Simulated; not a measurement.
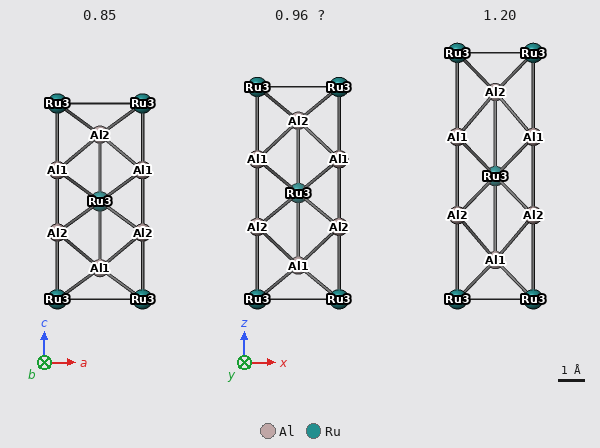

Energy scan for a crystal of Al2Ru (I4/mmm), in which the ratio of the cell's length along z to its lengths across, counted as 1 for the reference, is changed at fixed volume (a c/a path), with the atoms kept at their fractional coordinates. x, y and z are the Cartesian axes of the input. The picture is a ball-and-stick view of the conventional cell (2 times the calculation's cell), repeated 1 × 1 × 1 with one cell outlined, seen along the b axis. Lengths and directions refer to the drawn axes.

Level of theory: DFT r2SCAN, scalar-relativistic, plane waves, PAW. Set-up: plane-wave cutoff 500 eV; k-point mesh 24 × 24 × 24; occupations gaussian; smearing width 0.15 eV; no spin polarisation. Energies (free energies at the smearing named) are counted from the relaxed crystal.

| axial ratio over its reference value | ΔE (meV/atom) |
| --- | --- |
| 0.85 | 191.2 |
| 0.92 | 49.6 |
| 0.96 | ? |
| 1.00 | 0.0 |
| 1.10 | 55.3 |
| 1.20 | 183.1 |

Fill in the missing row.

Answer. A straight line between the two neighbours gives 24.8 meV/atom. A cubic through the four nearest rows (0.85, 0.92, 1.00, 1.10) gives, with Lagrange weights, (−0.0853)(191.2) + (0.6111)(49.6) + (0.5133)(0.0) + (−0.0391)(55.3) = 11.8 meV/atom. The calculation gives 11.5 meV/atom, so the cubic is 0.3 meV/atom too high and the straight line 13.3 meV/atom too high, as the curve bends upwards here.

The whole profile:

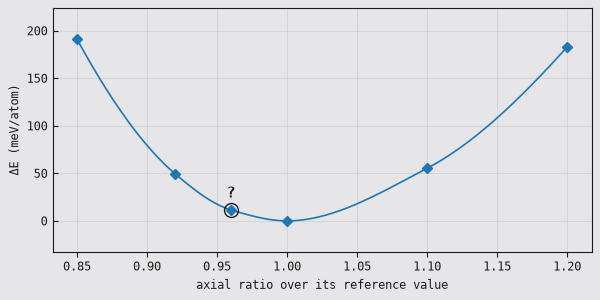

Timing: 6 of the runs behind this (r2SCAN single point; inputs of 3 atoms) took 34 to 57 s of wall time each (median 47 s), on one thread of Intel Xeon 6975P-C (Granite Rapids). Launch command: `dft run input.yaml --threads 1 --pin off --max-ram 2560MiB --backend cpu --events-out ev --progress --plain --runs-dir out`. The hosts were shared, and the program was a development build.
